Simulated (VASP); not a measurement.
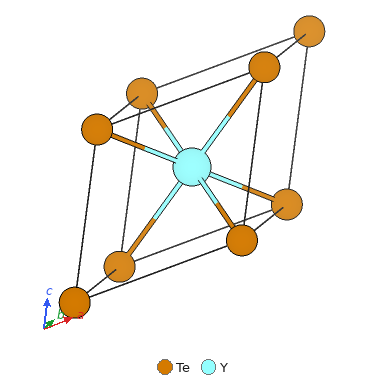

System: YTe, space group Fm-3m (No. 225). The picture shows the cell.

Starting cell:
```
CELL_PARAMETERS angstrom
0.00000 3.08320 3.08320
3.08320 0.00000 3.08320
3.08320 3.08320 0.00000
ATOMIC_POSITIONS crystal
Te 0.00000 0.00000 0.00000
Y 0.50000 0.50000 0.50000
```

Computed with VASP 6.6.1: plane-wave DFT, no spin polarisation; elastic constants in Voigt order on the axes of the given cell. Level: r2SCAN.

```csv
setting,value
k mesh,6×6×6
occupations,Gaussian
smearing width,0.05 eV
potentials,"VASP PAW PBE potentials, recommended"
wave cutoff,600 eV
read at,relaxed cell
```

The cell shown is the relaxed one, at which the result was read.

Predict the Young's modulus as a surface whose radius and colour give its value in each direction.

Over all directions E runs from 23 to 161 GPa, a ratio of 6.9, a strong anisotropy. E is 161 GPa along x, y and z alike, and 23 GPa along the body diagonal x + y + z. The Hill averages are K = 66 GPa and G = 23 GPa; K/G = 2.84.

Stiffness matrix C (GPa), Voigt order:
|  | xx | yy | zz | yz | xz | xy |
| --- | --- | --- | --- | --- | --- | --- |
| xx | 164.6 | 17.4 | 17.4 | 0.0 | 0.0 | 0.0 |
| yy | 17.4 | 164.6 | 17.4 | 0.0 | 0.0 | 0.0 |
| zz | 17.4 | 17.4 | 164.6 | 0.0 | 0.0 | 0.0 |
| yz | 0.0 | 0.0 | 0.0 | 8.1 | 0.0 | 0.0 |
| xz | 0.0 | 0.0 | 0.0 | 0.0 | 8.1 | 0.0 |
| xy | 0.0 | 0.0 | 0.0 | 0.0 | 0.0 | 8.1 |

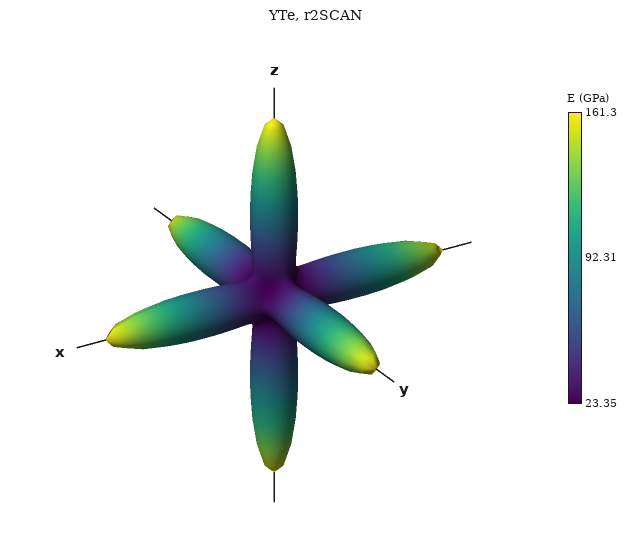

The r2SCAN elastic-constant run behind this (2 atoms in its input) took 20 min of wall time on one MPI rank of Intel Xeon 6975P-C (Granite Rapids). Command: `mpirun -np 1 vasp_std > vasp.out`. The host was shared with other jobs, which can slow a run.
